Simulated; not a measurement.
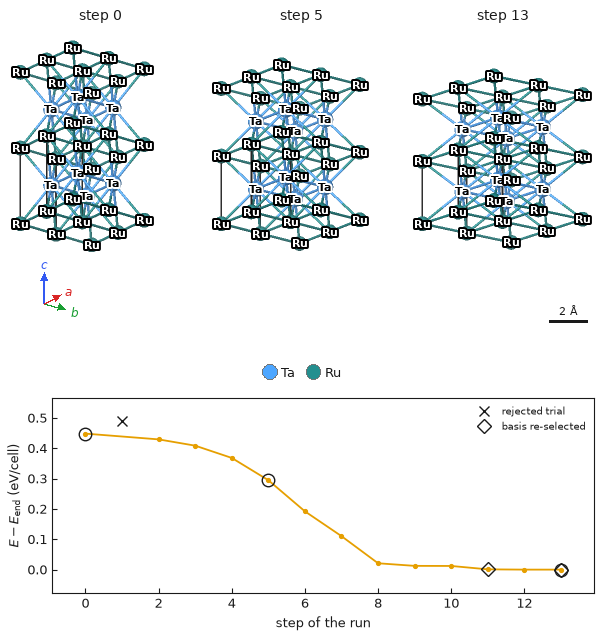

Frames of a relaxation of a crystal of TaRu (built on the database_65 type) (coarse preliminary run), marked on the history of the run. The picture is a ball-and-stick view of the cell of the calculation, repeated 2 × 2 × 2 with one cell outlined, seen from a free direction.

Case: structure listed in a database for this formula (Cmmm, No. 65).

Level of theory: DFT r2SCAN, scalar-relativistic, plane waves, PAW. Settings: plane-wave cutoff 500 eV; k-point mesh 6 × 6 × 4; occupations gaussian; smearing width 0.1 eV; no spin polarisation; cell and atoms relaxed; force threshold 0.04 eV/Å; at most 70 steps.

### Describe the path.

The energy falls by 0.448 eV per cell of the calculation in 10 accepted moves (13 points after the start). All forces vanish by symmetry, so only the cell relaxes. The pressure goes from −4.94 to 0.03 GPa. The line search rejected the trial step at point 1 of the run, counted from 0. The SCF was repeated twice at an unchanged geometry on a basis and grid sized afresh for the cell, which shifted the energy by 11.2 meV per cell of the calculation at most. The atoms keep their places relative to the cell (all moves are under 0.005 Å). Cell: a = b 2.867 → 3.029 Å (+5.6 %), c 4.162 → 3.427 Å (−17.7 %), γ 109.5° → 90.1°. Volume −2.5 %. Among the contacts that change: Ta–Ta 3.308 → 4.280 Å, Ru–Ta 3.133 → 2.744 Å, Ru–Ru 2.867 → 3.029 Å, Ta–Ta 2.867 → 3.029 Å. The space group (tolerance 0.01 Å) goes from Cmmm (No. 65) to P4/mmm (No. 123). From step 0 to 5: volume −5.1 %, energy −0.154 eV per cell of the calculation. From step 5 to 13: volume +2.7 %, energy −0.295 eV per cell of the calculation.

Limits of the set-up: the k-point mesh is coarse for a cell with partly filled bands.

A run of the r2SCAN cell relaxation behind this (2 atoms in its input) needed 59 s (wall time) on one thread of Arm Neoverse V2, with a peak memory of 0.4 GiB. Command: `dft run input.yaml --threads 1 --pin off --max-ram 3072MiB --backend cpu --events-out ev --progress --plain --runs-dir out`. The host was shared, and the program was a development build.
